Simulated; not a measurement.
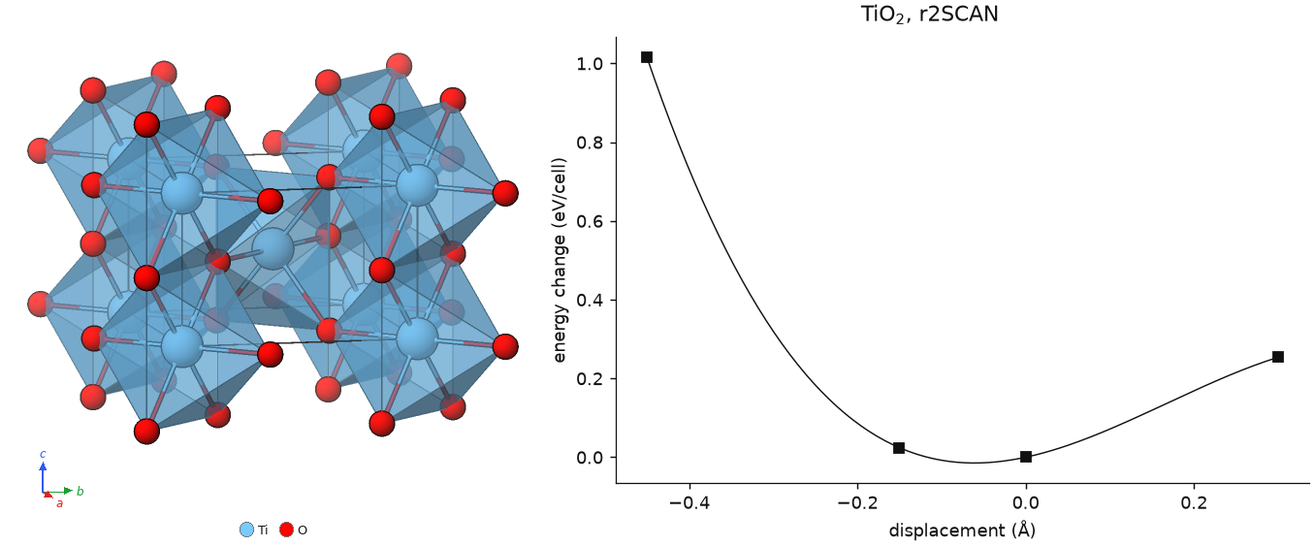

The figure shows the energy change against displacement for TiO₂, space group P4_2/mnm (No. 136). The cell is drawn beside the plot.

Structure:
```xyz
6
Lattice="4.5967 0.0000 0.0000 0.0000 4.5967 0.0000 0.0000 0.0000 2.9537" Properties=species:S:1:pos:R:3 pbc="T T T"
Ti    0.0000    0.0000    0.0000
Ti    2.2984    2.2984    1.4768
O     1.4002    1.4002    0.0000
O     0.8982    3.6986    1.4768
O     3.1965    3.1965    0.0000
O     3.6986    0.8982    1.4768
```

Method: one atom of a crystal moved along a line, all else fixed, by plane-wave density functional theory with PAW datasets, free energies less that of the undisturbed cell, pressure positive in compression; scalar-relativistic. Level: r2SCAN, no spin polarisation.

```json
{"setting": "wave cutoff", "value": "500 eV"}
{"setting": "k mesh", "value": "6×6×10"}
{"setting": "occupations", "value": "Gaussian"}
{"setting": "smearing width", "value": "0.05 eV"}
{"setting": "k shift", "value": "(0, 0, 0) (mesh steps)"}
{"setting": "start", "value": "relaxed"}
{"setting": "moved atom", "value": "1"}
{"setting": "direction", "value": "(0, 0, 1) (Cartesian unit vector)"}
```

From this curve and the settings, what does the calculation give for the force along the direction (sum over moved atoms), pressure and gap on the k mesh at the same points?

The force along the direction (sum over moved atoms) falls from 7.6 eV/Å at displacement −0.45 Å to −2.9 eV/Å at 0.30 Å, and changes sign near 0.00 Å. The pressure goes from 16.2 GPa at displacement −0.45 Å to 7.0 GPa at 0.30 Å, not monotonically, with a low of 0.0 GPa at 0.00 Å. The gap on the k mesh stays open and runs from 2.860 eV at displacement −0.45 Å to 2.579 eV at 0.30 Å, with its least value, 2.220 eV, at 0.00 Å.

| displacement (Å) | force along the direction (sum over moved atoms) (eV/Å) | pressure (GPa) | gap on the k mesh (eV) |
| --- | --- | --- | --- |
| −0.45 | 7.6 | 16.2 | 2.860 |
| −0.15 | 0.5 | 1.7 | 2.346 |
| 0.00 | 0.0 | 0.0 | 2.220 |
| 0.30 | −2.9 | 7.0 | 2.579 |

Timing: 4 of the runs behind this (r2SCAN single point; inputs of 6 atoms) took 28 to 58 s of wall time each, on one thread of Intel Xeon at 2.5 GHz (Skylake/Cascade Lake). Launch command: `dft run input.yaml --threads 1 --pin off --max-ram 2560MiB --backend cpu --events-out ev --progress --plain --runs-dir out`. The hosts were shared with other jobs. The program was a development build.
